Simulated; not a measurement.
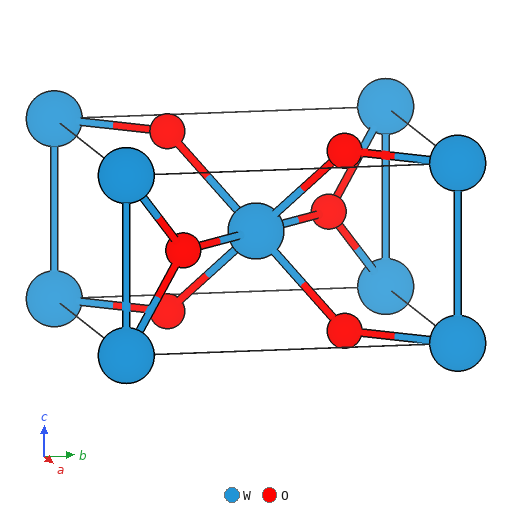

System: a slab cut from WO₂ (slab content W₁₂O₂₄), space group P4_2/mnm (No. 136). The picture shows the bulk cell.

The given structure:
```yaml
crystal:
  lattice:
    - [4.95520, 0.00000, 0.00000]
    - [0.00000, 4.95520, 0.00000]
    - [0.00000, 0.00000, 2.66970]
  atoms:
    - { symbol: W, position: [0.00000, 0.00000, 0.00000] }
    - { symbol: W, position: [0.50000, 0.50000, 0.50000] }
    - { symbol: O, position: [0.28030, 0.28030, 0.00000] }
    - { symbol: O, position: [0.21970, 0.78030, 0.50000] }
    - { symbol: O, position: [0.71970, 0.71970, 0.00000] }
    - { symbol: O, position: [0.78030, 0.21970, 0.50000] }
```

How it was computed, with an electronic-structure code: spacing and rumpling of the atomic planes of a slab cut from the relaxed bulk cell along the Miller plane (conventional indices), bottom to top, after all atoms relax, plane waves with PAW datasets, Γ-centred k mesh. Level: PBEsol, no spin polarisation.

- space group in which the indices count: 136
- Miller index h: 2
- Miller index k: 1
- Miller index l: 0
- top plane: W
- bottom plane: O
- planes: 24
- surface cell: (1, 1)
- slab thickness as cut: 12.67 Å
- vacuum: 15 Å
- surface area: 29.58 Å²
- surface a: 2.67 Å
- surface b: 11.08 Å
- surface angle: 90 °
- slab atoms: 36
- wave cutoff: 420 eV
- k mesh: 13×3×1
- occupations: Gaussian
- smearing width: 0.1 eV
- boundary: dipole corrected

Predict the spacing change of each pair of planes. The cases: 1–2; 2–3; 3–4; 4–5; 5–6; 6–7; 7–8; 8–9; 9–10; 10–11; 11–12; 12–13; 13–14; 14–15; 15–16; 16–17; 17–18; 18–19; 19–20; 20–21; 21–22; 22–23; 23–24.

The least value, −0.337 Å, is that of 23–24, and the largest, 0.446 Å, that of 1–2.

```tsv
pair of planes	spacing change (Å)	spacing to next (Å)	content of the two planes
1–2	0.446	0.866	O2 and W
2–3	-0.256	0.163	W and O2
3–4	-0.074	0.614	O2 and W
4–5	0.133	0.822	W and O2
5–6	-0.285	0.135	O2 and W
6–7	0.206	0.626	W and O2
7–8	0.189	0.877	O2 and W
8–9	-0.200	0.488	W and O2
9–10	-0.057	0.362	O2 and W
10–11	0.114	0.533	W and O2
11–12	-0.140	0.548	O2 and W
12–13	0.126	0.815	W and O2
13–14	0.149	0.569	O2 and W
14–15	-0.168	0.251	W and O2
15–16	-0.059	0.630	O2 and W
16–17	0.102	0.790	W and O2
17–18	-0.187	0.232	O2 and W
18–19	0.088	0.508	W and O2
19–20	0.205	0.893	O2 and W
20–21	-0.102	0.586	W and O2
21–22	-0.179	0.241	O2 and W
22–23	0.219	0.638	W and O2
23–24	-0.337	0.352	O2 and W
```

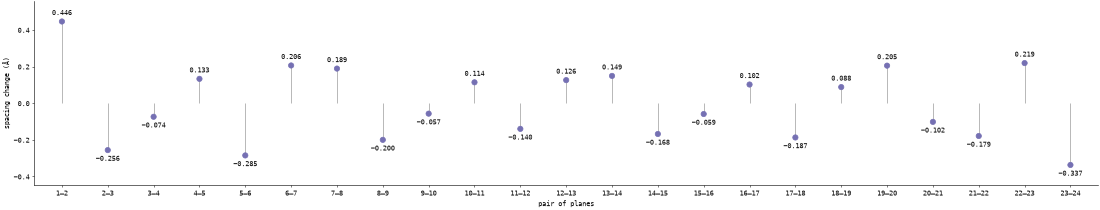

Note: coarse k mesh; k mesh lowers the symmetry; no spin polarisation, a magnetic state may lie lower; xc potential rough in thin density.

Wall-clock times: PBEsol cell relaxation (6 atoms), 6.4 s; PBEsol single point (2 runs, 6 to 36 atoms), 1.9 s to 2.7 min each; PBEsol relaxation (36 atoms), 27 min. They ran on 4 threads of various AMD EPYC, Arm Neoverse and Intel Xeon processors. Launch command: `dft run input.yaml --threads 4 --pin off --max-ram 10240MiB --backend cpu --events-out ev --progress --plain --runs-dir out`. Each time covers all that its run computed. The hosts were shared, and the program was a development build.
